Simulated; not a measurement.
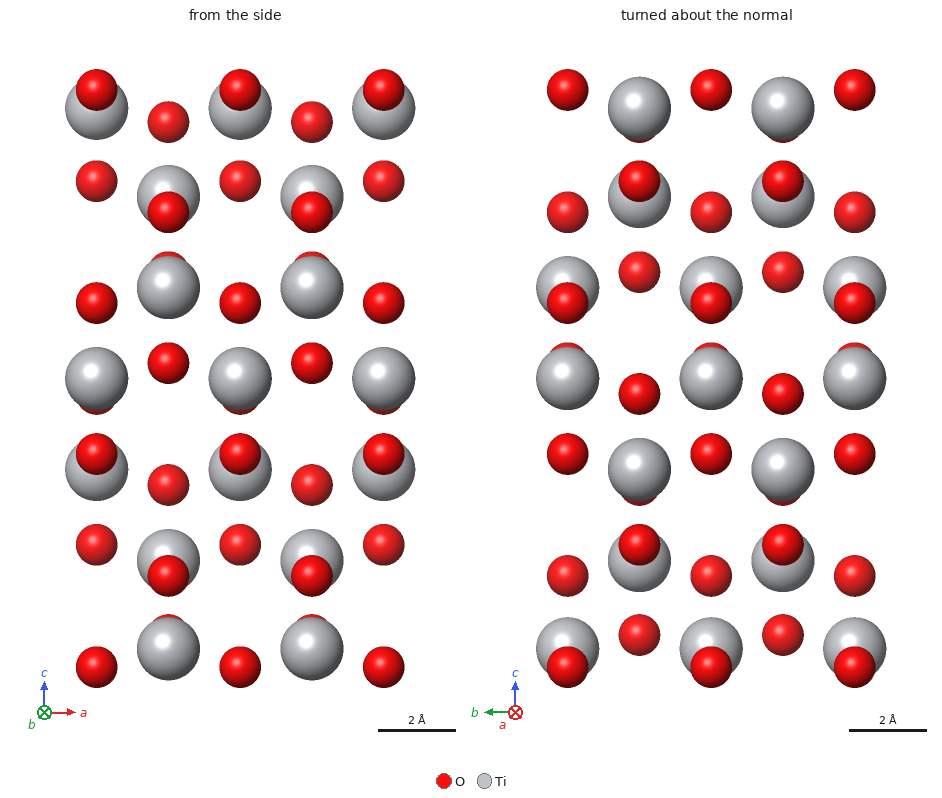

A spheres-only picture of a periodic slab, seen from the side and turned about the normal. The surface normal points up in side views; the vacuum is left out. 2×2 cells are drawn in the plane, with atoms at the edges repeated.

The cell holds 7 Ti, 14 O. The slab was cut from bulk TiO2 (I4_1/amd).

**What is the slab's thickness, atom centre to atom centre?**

About 15 Å from the lowest to the highest atom.

**On which plane does the slab lie?**

(0 0 1).

The calculation: DFT PBEsol, scalar-relativistic, plane waves, PAW, with plane waves to 420 eV, a 7×7×1 sampling of the Brillouin zone, Gaussian smearing of 0.05 eV, no spin polarisation.

**Where are the valence and conduction edges, measured from the vacuum above the top face?**

The valence edge lies 6.27 eV below it (ionisation potential) and the conduction edge 4.83 eV (electron affinity). These are Kohn-Sham band edges, only estimates of the true removal and addition energies, and on cut faces they can belong to dangling-bond states in place of the bulk bands.

The model was built from a structure based on an entry of the Crystallography Open Database, from which, or from its relaxed cell, a slab was cut. The atoms were relaxed in a fixed cell with the program, DFT PBEsol, scalar-relativistic, plane waves, PAW.

Timing: the PBEsol relaxation behind this (21 atoms in its input) took 4.3 min of wall time on 2 threads of Intel Xeon Platinum 8259CL (Skylake/Cascade Lake), with a peak memory of 1.2 GiB. The command was `dft run input.yaml --threads 2 --pin off --max-ram 5120MiB --backend cpu --events-out ev --progress --plain --runs-dir out`. The host was shared, so the time is rough. The program was a development build.
